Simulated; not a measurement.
## Run report: SiC, geometry relaxation

SiC (2 atoms in the cell), computed with DFT PBEsol, scalar-relativistic, plane waves, PAW, no spin polarisation.

The structure derives from a Materials Project entry. Figures and captions count atoms from 1; the log counts them from 0 in places.

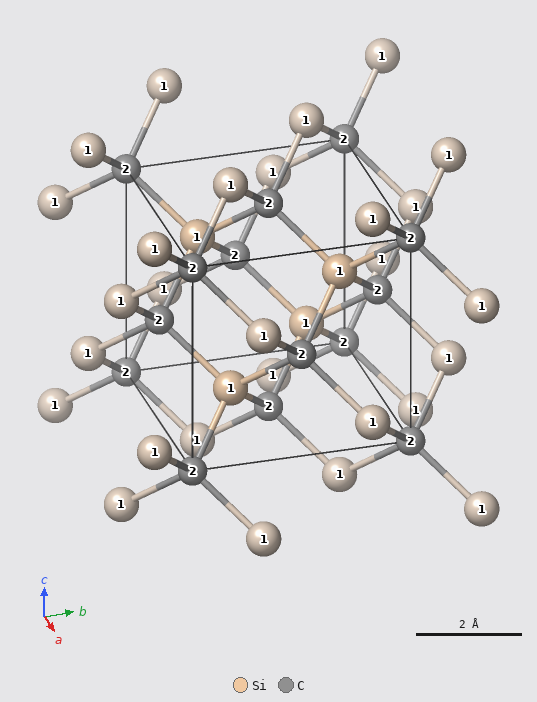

**Figure 1.** The structure as given in the input (ball-and-stick view of the cell 4 times as large as that of the calculation, set on its symmetry axes, seen at an oblique angle; neighbours outside the cell are drawn fainter; atoms are numbered from 1 in the order of the input). An atom can appear more than once, as a periodic image. Near neighbours in the periodic cell (some may lie outside the picture): Si has 4 C at 1.89 Å; C has 4 Si at 1.89 Å.

## Input file
```yaml
crystal:
  lattice:
    - [0.0, 2.1769966238, 2.1769966238]
    - [2.1769966238, 0.0, 2.1769966238]
    - [2.1769966238, 2.1769966238, 0.0]
  atoms:
    - { symbol: Si, position: [0.25, 0.25, 0.25] }
    - { symbol: C, position: [0.0, 0.0, 0.0] }
basis:
  ecutwfc: 420
kpoints:
  mp_grid: { grid: [10, 10, 10] }
hamiltonian:
  xc: pbesol
scf:
  occupations: { method: gaussian, width: 0.02 }
output:
  forces: true
  stress: true
  eigenvalues: true
  write_density: true
  write_potential: true
  elf: true
  volumetric_format: npy
relax:
  adjacent_minimum: "off"
  f_tol: 0.005
  max_steps: 80
  cell: { stress_tol: 0.05 }
```

Machine: 8 threads of Arm Neoverse V2, 24 GiB of memory available, shared host.

Run as:
```bash
dft run input.yaml --threads 8 --pin off --max-ram 16384MiB --backend cpu --events-out ev --progress --plain --runs-dir out
```

## Log
```
Engine: dft, aarch64-unknown-linux-gnu
Pseudopotentials: kind: paw
Pseudopotential: Si, paw, valence charge 4, recommended cutoff 420 eV (normal), Si.paw
Pseudopotential: C, paw, valence charge 4, recommended cutoff 420 eV (normal), C.paw
Functional definition: PBEsol
  exchange = pbesol_x
  correlation = pbesol_c
Crystal: 2 atoms, lattice volume = 20.635 Å³
Basis set: ecut = 420 eV, 411 PW (Γ), exchange–correlation on 48×48×48 points (8 copies of the dense FFT grid, shifted against one another)
Bands: 8, of which v1, the nominal top of the filled ones, is band 4 counted from 1 (3 counted from 0)
Symmetry: 24 space group operations
Space group: F-43m (ITA 216), of the structure as read, at distance tolerance 2.7e-5 Å
k-points: 47 of 1000 (time reversal used)
Non-local potential: Si, projectors of the file, l = 0: 2, l = 1: 2, l = 2: 2
Non-local potential: C, projectors of the file, l = 0: 2, l = 1: 2, l = 2: 1
PAW form: soft (Blöchl's): semilocal exchange-correlation on the pseudo side does not see the compensation charge
PAW frozen core: Si, regenerated for the run's functional, and the local potential with it (the file was generated under x = pbe(κ = 0.804, μ = 0.2195149727645171), c = pbe(β = 0.06672455060314922))
PAW frozen core: C, regenerated for the run's functional, and the local potential with it (the file was generated under x = pbe(κ = 0.804, μ = 0.2195149727645171), c = pbe(β = 0.06672455060314922))
PAW one-centre angular grid: Si, 110 points (default); XC on 64 Gauss nodes
PAW one-centre angular grid: C, 110 points (default); XC on 64 Gauss nodes
Initial density: superposition of atomic densities (neutral atoms: chi_scale 0, normalization atom), corrected by the library's trained network
Initial wavefunctions: pseudopotential atomic-orbital guess
Functional: x = pbesol(κ = 0.804, μ = 0.12345679012345678), c = pbesol(β = 0.046)
SCF iter   1: F=—  HF=-868.710800 eV  |F-HF|=—  |Δ(HF+E_count)|=         —  Δρ=8.19e-3  dr2=1.67e-2  ethr=1.77e-3  ⟨swp⟩=6.1  Hψ=3158  notcnv=0
preconditioner: auto → none  [insulator: Δε(μ)=1.136 eV  Ē_g=13.972 eV  σ=0.020 eV  W_gap=1.00  n_scr=0 (ndim 8)  ℏωp=23.1 eV  f_vac=0.000  D(μ)=0.00/eV (n_scr^D=0)  ε∞_Penn≈3.7]
SCF iter   2: F=—  HF=-868.706256 eV  |F-HF|=—  |Δ(HF+E_count)|=   4.54e-3  Δρ=2.37e-3  dr2=9.49e-4  ethr=2.09e-4  ⟨swp⟩=2.6  Hψ=1014  notcnv=0
SCF iter   3: F=—  HF=-868.705994 eV  |F-HF|=—  |Δ(HF+E_count)|=   2.62e-4  Δρ=7.34e-4  dr2=7.05e-5  ethr=1.19e-5  ⟨swp⟩=2.6  Hψ=716  notcnv=0
SCF iter   4: F=—  HF=-868.705997 eV  |F-HF|=—  |Δ(HF+E_count)|=   3.61e-6  Δρ=1.03e-4  dr2=9.38e-7  ethr=8.81e-7  ⟨swp⟩=2.0  Hψ=562  notcnv=0
iter 5 did not close the SCF: its close was put off for the readings that it lacked (scf_convergence_deferred on its scf_iter line)
SCF iter   5: F=-868.705998 eV  HF=-868.705998 eV  |F-HF|=3.26e-9  |Δ(HF+E_count)|=   6.52e-7  Δρ=7.05e-6  dr2=7.81e-9  ethr=1.17e-8  ⟨swp⟩=2.1  Hψ=537  notcnv=0
SCF iter   6: F=-868.705998 eV  HF=-868.705998 eV  |F-HF|=1.93e-11  |Δ(HF+E_count)|=   1.39e-9  Δρ=1.86e-6  dr2=4.05e-10  ethr=9.76e-11  ⟨swp⟩=5.0  Hψ=1704  notcnv=0
SCF 1 converged in 6 iterations: F = -868.705998 eV  dr2 = 4.05e-10
  greatest PAW one-centre occupation: 0.643 electrons in one spin orbital (limit 2), on the C atom at site 1 (counted from 0), in its partial waves of l = 0
relax step   1: F+E_penalty+E_count = -868.70599802 eV  Δ(F+E_penalty+E_count) = +0.000e0 eV  max|allowed force component| = 4.996e-16 eV/Å  Δτ_max = 0.0000 Å  P = +0.434 GPa  Ω = 20.635 Å³  (6 SCF iters, dr2 threshold 1.00e-7 eV, accepted)
Crystal: 2 atoms, lattice volume = 20.656 Å³
Initial density: handed on by an earlier stage of this run
Initial wavefunctions: those handed on with the density
iter 1 solved again at ethr=2.17e-7 eV; its pass at ethr=3.10e-3 eV (dr2=1.73e-5 eV) is discarded
SCF iter   1: F=—  HF=-868.706008 eV  |F-HF|=—  |Δ(HF+E_count)|=         —  Δρ=2.59e-4  dr2=1.70e-5  ethr=2.17e-7  ⟨swp⟩=1.0  Hψ=3124  notcnv=0
preconditioner: auto → none  [insulator: Δε(μ)=1.239 eV  Ē_g=13.994 eV  σ=0.020 eV  W_gap=1.00  n_scr=0 (ndim 8)  ℏωp=23.1 eV  f_vac=0.000  D(μ)=0.00/eV (n_scr^D=0)  ε∞_Penn≈3.7]
SCF iter   2: F=—  HF=-868.706001 eV  |F-HF|=—  |Δ(HF+E_count)|=   6.72e-6  Δρ=6.60e-5  dr2=7.78e-7  ethr=2.13e-7  ⟨swp⟩=2.5  Hψ=543  notcnv=0
SCF iter   3: F=-868.706001 eV  HF=-868.706001 eV  |F-HF|=2.00e-8  |Δ(HF+E_count)|=   2.48e-7  Δρ=1.84e-5  dr2=6.28e-8  ethr=2.50e-9  ⟨swp⟩=9.1  Hψ=2612  notcnv=0
SCF 2 converged in 3 iterations: F = -868.706001 eV  dr2 = 6.28e-8
relax step   2: F+E_penalty+E_count = -868.70600086 eV  Δ(F+E_penalty+E_count) = -2.843e-6 eV  max|allowed force component| = 1.897e-16 eV/Å  Δτ_max = 0.0000 Å  P = +0.203 GPa  Ω = 20.656 Å³  energy of the carried Pulay correction = -3.931e-5 eV  (3 SCF iters, dr2 threshold 2.00e-7 eV, accepted)
Crystal: 2 atoms, lattice volume = 20.675 Å³
iter 1 solved again at ethr=1.77e-7 eV; its pass at ethr=3.10e-3 eV (dr2=1.42e-5 eV) is discarded
SCF iter   1: F=—  HF=-868.705984 eV  |F-HF|=—  |Δ(HF+E_count)|=         —  Δρ=2.31e-4  dr2=1.39e-5  ethr=1.77e-7  ⟨swp⟩=1.0  Hψ=3124  notcnv=0
preconditioner: auto → none  [insulator: Δε(μ)=1.240 eV  Ē_g=13.986 eV  σ=0.020 eV  W_gap=1.00  n_scr=0 (ndim 8)  ℏωp=23.1 eV  f_vac=0.000  D(μ)=0.00/eV (n_scr^D=0)  ε∞_Penn≈3.7]
SCF iter   2: F=—  HF=-868.705978 eV  |F-HF|=—  |Δ(HF+E_count)|=   5.79e-6  Δρ=6.41e-5  dr2=6.92e-7  ethr=1.74e-7  ⟨swp⟩=2.5  Hψ=548  notcnv=0
SCF iter   3: F=-868.705978 eV  HF=-868.705978 eV  |F-HF|=2.03e-8  |Δ(HF+E_count)|=   2.11e-7  Δρ=2.02e-5  dr2=7.41e-8  ethr=1.29e-9  ⟨swp⟩=8.9  Hψ=2584  notcnv=0
SCF 3 converged in 3 iterations: F = -868.705978 eV  dr2 = 7.41e-8
relax step   3: F+E_penalty+E_count = -868.70597808 eV  Δ(F+E_penalty+E_count) = +2.278e-5 eV  max|allowed force component| = 1.850e-16 eV/Å  Δτ_max = 0.0000 Å  P = -0.000 GPa  Ω = 20.675 Å³  energy of the carried Pulay correction = -7.376e-5 eV  (3 SCF iters, dr2 threshold 1.03e-7 eV, accepted)
Initial wavefunctions: pseudopotential atomic-orbital guess (no wavefunctions were taken with the density)
iter 1 solved again at ethr=1.12e-7 eV; its pass at ethr=3.10e-3 eV (dr2=8.95e-6 eV) is discarded
SCF iter   1: F=—  HF=-868.706065 eV  |F-HF|=—  |Δ(HF+E_count)|=         —  Δρ=2.40e-5  dr2=7.58e-8  ethr=1.12e-7  ⟨swp⟩=3.1  Hψ=4190  notcnv=0
preconditioner: auto → none  [insulator: Δε(μ)=1.243 eV  Ē_g=13.987 eV  σ=0.020 eV  W_gap=1.00  n_scr=0 (ndim 8)  ℏωp=23.1 eV  f_vac=0.000  D(μ)=0.00/eV (n_scr^D=0)  ε∞_Penn≈3.7]
SCF iter   2: F=—  HF=-868.706064 eV  |F-HF|=—  |Δ(HF+E_count)|=   8.71e-7  Δρ=1.13e-5  dr2=1.49e-8  ethr=9.48e-10  ⟨swp⟩=1.3  Hψ=399  notcnv=0
SCF iter   3: F=—  HF=-868.706064 eV  |F-HF|=—  |Δ(HF+E_count)|=   6.99e-9  Δρ=9.05e-7  dr2=1.23e-10  ethr=1.87e-10  ⟨swp⟩=2.0  Hψ=564  notcnv=0
SCF iter   4: F=—  HF=-868.706064 eV  |F-HF|=—  |Δ(HF+E_count)|=  6.43e-11  Δρ=4.82e-7  dr2=4.78e-11  ethr=1.00e-12  ⟨swp⟩=5.9  Hψ=1423  notcnv=0
SCF iter   5: F=-868.706064 eV  HF=-868.706064 eV  |F-HF|=2.27e-13  |Δ(HF+E_count)|=  1.21e-11  Δρ=6.07e-8  dr2=2.99e-13  ethr=1.00e-12  ⟨swp⟩=5.0  Hψ=1313  notcnv=0
SCF 4 converged in 5 iterations: F = -868.706064 eV  dr2 = 2.99e-13
relax step   4: F+E_penalty+E_count = -868.70606364 eV  Δ(F+E_penalty+E_count) = -8.556e-5 eV  max|allowed force component| = 1.480e-16 eV/Å  Δτ_max = 0.0000 Å  P = +0.006 GPa  Ω = 20.675 Å³  stress off target by 5.66e-3 GPa  SCF on the basis re-selected at this cell (its energy is not comparable with the rows above)  (5 SCF iters)
```

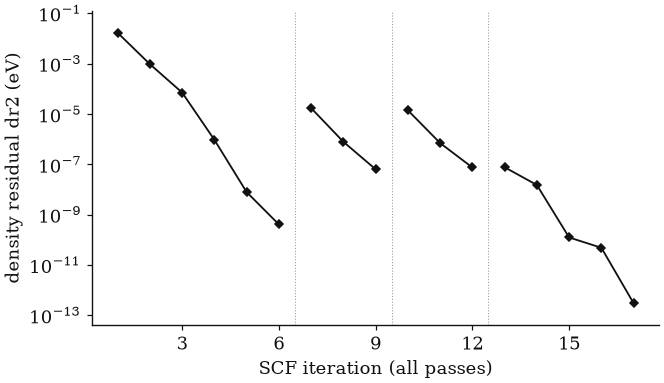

**Figure 2.** Convergence of the self-consistent field: density residual dr2 against the SCF iteration. The dotted lines part the SCF passes of the relaxation: geometry steps, rejected trials and re-solves on a re-selected basis. The passes take 6, 3, 3 and 5 iterations.

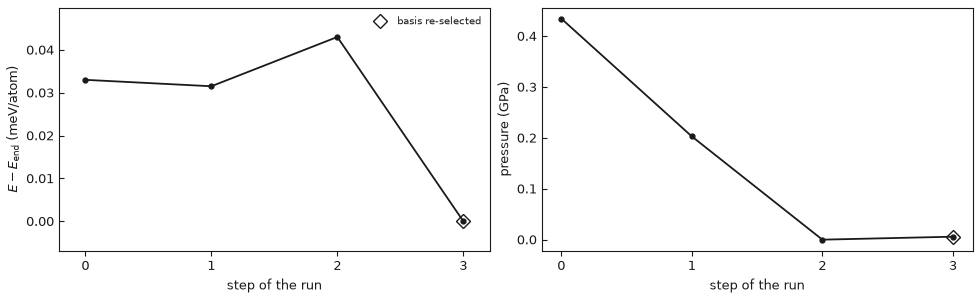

**Figure 3.** Progress of the relaxation, step by step (the first geometry is step 0 here and step 1 in the log). The atoms keep their places relative to the cell (all moves are under 0.005 Å). Cell: a = b = c 4.354 → 4.357 Å (+0.1 %). Volume +0.2 %. The space group stays F-43m (No. 216). After 2 geometry steps the energy has risen by next to nothing (0.0 meV per atom). All forces vanish by symmetry, so only the cell relaxes. The pressure goes from 0.43 to 0.01 GPa. A last SCF at the same geometry on a re-selected plane-wave basis shifts the energy by next to nothing (0.0 meV per atom).

```
basis re-selected at this cell: Δ(F+E_penalty+E_count) = -8.556e-5 eV, ΔP = +0.006 GPa vs the last step (what re-selecting the basis moved, of the pressure what is left beyond the Pulay correction that the steps carried, after the strain that the cell walked since its last selection, with what the two solves' SCF thresholds leave and, on support functions, any second-order correction that the steps lacked; it is no measure of the basis error at this ecutwfc). This SCF's stress stands 5.66e-3 GPa from its target on what of the cell is left free (relax.cell.stress_tol is 5.00e-2 GPa) and its largest allowed force component is 1.48e-16 eV/Å (relax.f_tol is 5.00e-3 eV/Å): within both
SCF converged after 5 iterations
Free energy (F): -868.706064 eV
Harris-Foulkes:  -868.706064 eV  (|F-HF|=2.27e-13)
Internal energy: -868.706064 eV  (E = F + TS)
E sigma→0 (E₀):  -868.706064 eV
Fermi energy:    10.050241 eV
--- Per-component energies (eV) ---
  E_band       = 28.138205
  E_kinetic    = 135.295518
  E_local      = -103.741473  (includes V_loc(G=0)·N_el)
  E_nonlocal   = 51.991260
  E_hartree    = 31.527432
  E_xc         = -104.623803
  E_vxc        = -109.152977  (∫ρ·V_xc dr)
  E_paw        = -594.345111  (= ΣΔE_a)
  E_vpaw       = -9.309000  (= ΣTr[D̂ρ^β])
  E_aug_tail   = 0.000011  (compensation charges beyond the density's cutoff)
  E_ewald      = -284.862559
  E_core_change = 0.052661  (= ΣΔE_core)
  E_smearing   = -0.000000  (= −TS)
  E_closure    = 0.000000  (closes the sum)
  Σ components = -868.706064   (vs F -868.706064, Δ=0.00e0)
--- Forces (eV/Å), atoms counted from 1 ---
  atom   1  Si    -0.00000000     0.00000000     0.00000000
  atom   2  C      0.00000000    -0.00000000    -0.00000000
  max |Σ_I F_I| component: 1.11e-16 eV/Å
--- Stress (GPa, compression-positive) ---
        0.005664       0.000000       0.000000
        0.000000       0.005664       0.000000
        0.000000       0.000000       0.005664
  P = ⅓ Tr σ = 0.0057 GPa (0.057 kbar)
--- Band table (eV; the first three rows and the last of 47) ---
  k-point 0: bands = ["-5.9989", "9.4288", "9.4288", "9.4288", "15.6057", "16.6772", "16.6772", "16.6772"]
  k-point 1: bands = ["-5.8026", "8.4139", "9.2940", "9.2940", "15.8618", "16.9212", "16.9212", "16.9533"]
  k-point 2: bands = ["-5.2222", "6.2831", "8.9851", "8.9851", "15.5680", "17.2781", "17.2781", "18.1440"]
  k-point 46: bands = ["-0.7131", "2.2689", "4.5751", "4.7980", "14.0253", "17.3961", "19.3868", "20.5416"]
--- Relaxed structure (3 steps of the walk, 3 accepted, 1 SCFs on fresh bases) ---
  F+E_penalty+E_count = -868.70606364 eV   max|allowed force component| = 1.480e-16 eV/Å   (the final SCF, on the basis selected at the relaxed cell)
  cell:  # Å, volume = 20.6748 Å³
    - [9.625476230891826e-34, 2.178397394638516, 2.178397394638516]
    - [2.178397394638516, 2.223652201230841e-33, 2.178397394638516]
    - [2.178397394638516, 2.178397394638516, 1.2993198683883754e-33]
  atoms:
    - { symbol: Si, position: [0.24999999999999997, 0.24999999999999997, 0.24999999999999997] }
    - { symbol: C, position: [-5.289606791265868e-34, 4.294349764337795e-34, 4.847270334853391e-34] }
```

## Trajectory as extended XYZ (Å, eV, eV/Å), 4 frames, from step=1 to step=4
```
2
Lattice="0.0000 2.1770 2.1770 2.1770 0.0000 2.1770 2.1770 2.1770 0.0000" Properties=species:S:1:pos:R:3:forces:R:3 step=1 energy=-868.70600 pressure_GPa=0.43
Si    1.0885    1.0885    1.0885    0.0000   0.0000   0.0000
C     0.0000    0.0000    0.0000    0.0000   0.0000   0.0000
2
Lattice="0.0000 2.1777 2.1777 2.1777 0.0000 2.1777 2.1777 2.1777 0.0000" Properties=species:S:1:pos:R:3:forces:R:3 step=2 energy=-868.70600 pressure_GPa=0.20
Si    1.0889    1.0889    1.0889    0.0000   0.0000   0.0000
C     0.0000    0.0000    0.0000    0.0000   0.0000   0.0000
2
Lattice="0.0000 2.1784 2.1784 2.1784 0.0000 2.1784 2.1784 2.1784 0.0000" Properties=species:S:1:pos:R:3:forces:R:3 step=3 energy=-868.70598 pressure_GPa=-0.00
Si    1.0892    1.0892    1.0892    0.0000   0.0000   0.0000
C     0.0000    0.0000    0.0000    0.0000   0.0000   0.0000
2
Lattice="0.0000 2.1784 2.1784 2.1784 0.0000 2.1784 2.1784 2.1784 0.0000" Properties=species:S:1:pos:R:3:forces:R:3 step=4 energy=-868.70606 pressure_GPa=0.01
Si    1.0892    1.0892    1.0892    0.0000   0.0000   0.0000
C     0.0000    0.0000    0.0000    0.0000   0.0000   0.0000
```

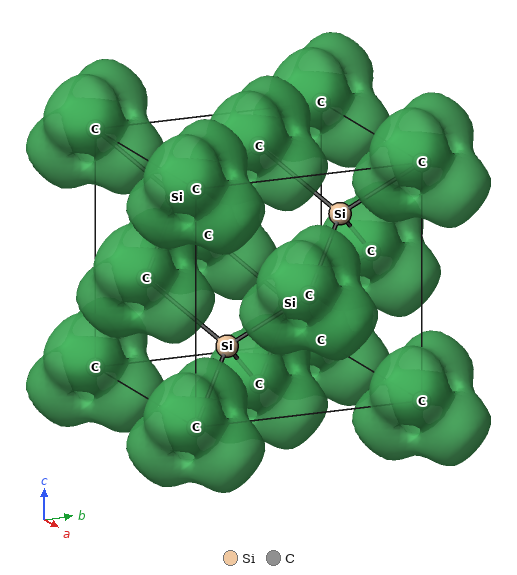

**Figure 4.** Isosurface of the ELF at 0.7 (green), seen slightly off an axis. Core shells and regions of very low density are left out. Sticks mark near contacts. The outline is the cell set on symmetry axes. Values along some short contacts: Si–C (1.89 Å): the ELF peaks at about 0.95 between the atoms (a shared electron pair). In a PAW calculation such maps are meaningful between the atoms, not at the nuclei.

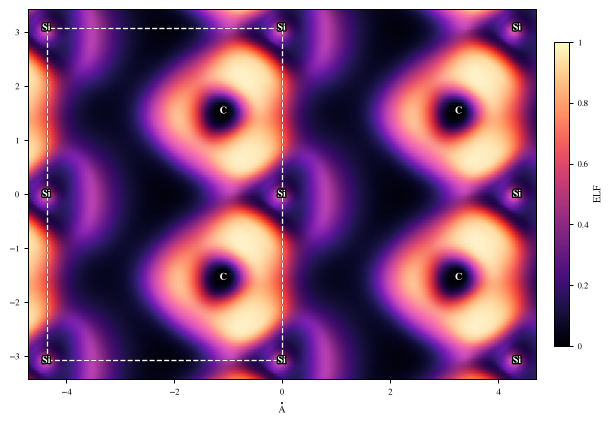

**Figure 5.** ELF on the (101) plane of the conventional cell. Atoms in the plane: Si and C. Si–C (1.89 Å): the ELF peaks at about 0.95 between the atoms (localised, shared-pair bonding).

## Key numbers

| quantity | value |
| --- | --- |
| outcome | converged |
| space group (tolerance 0.01 Å) | F-43m (216) |
| electrons treated | 8 |
| free energy | −868.7061 eV |
| Fermi energy | 10.050 eV |
| gap on the k-point mesh | 1.24 eV |
| pressure | 0.01 GPa |
| final volume | 20.67 Å³ |
| largest force (length of the vector) at the end | under 0.001 eV/Å |
| final cell | a = 3.081 Å, b = 3.081 Å, c = 3.081 Å, α = 60.00°, β = 60.00°, γ = 60.00° |
| wall time | 0.97 s (CPU time 5 s) |
| peak memory | 0.29 GiB |
